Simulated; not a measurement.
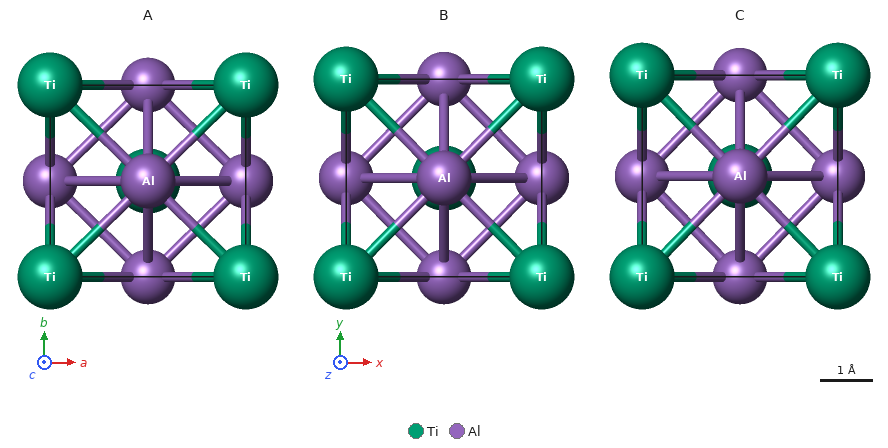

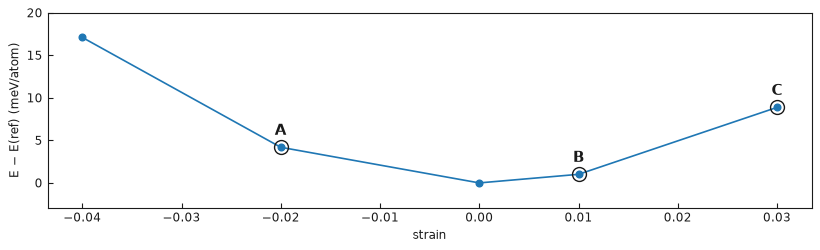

Solid TiAl$_{3}$ (I4/mmm): the cell is strained along y alone, with the atoms kept at their fractional coordinates. x, y and z are the Cartesian axes of the input. The lettered frames are marked on the plot. The picture is a ball-and-stick view of the conventional cell (2 times the calculation's cell), seen along the c axis. Lengths and directions refer to the drawn axes.

Method: DFT r2SCAN, scalar-relativistic, plane waves, PAW. (plane-wave cutoff 500 eV; k-point mesh 18 × 18 × 18; occupations gaussian; smearing width 0.15 eV; no spin polarisation). Energies (free energies at the smearing named) are counted from the relaxed crystal.

**Describe the profile.**

The lowest computed point lies at the strain 0.00 (0.0 meV/atom). At the ends of the scan the energy is 17.1 meV/atom (−0.04) and 8.9 meV/atom (0.03). The curvature at zero strain, (1/V) d²E/dε², is about 210 GPa; it is C₂₂ with clamped ions. The distortion takes the space group from I4/mmm to Immm. At the strain −0.04 the cell of the drawing goes b 3.824 → 3.671 Å.

Timing: 5 of the runs behind this (r2SCAN single point; inputs of 4 atoms) needed 54 s to 2.1 min of wall time each (median 95 s), on one thread of Intel Xeon at 2.7 GHz. Launch command: `dft run input.yaml --threads 1 --pin off --max-ram 2560MiB --backend cpu --events-out ev --progress --plain --runs-dir out`. The hosts were shared, and the program was a development build.
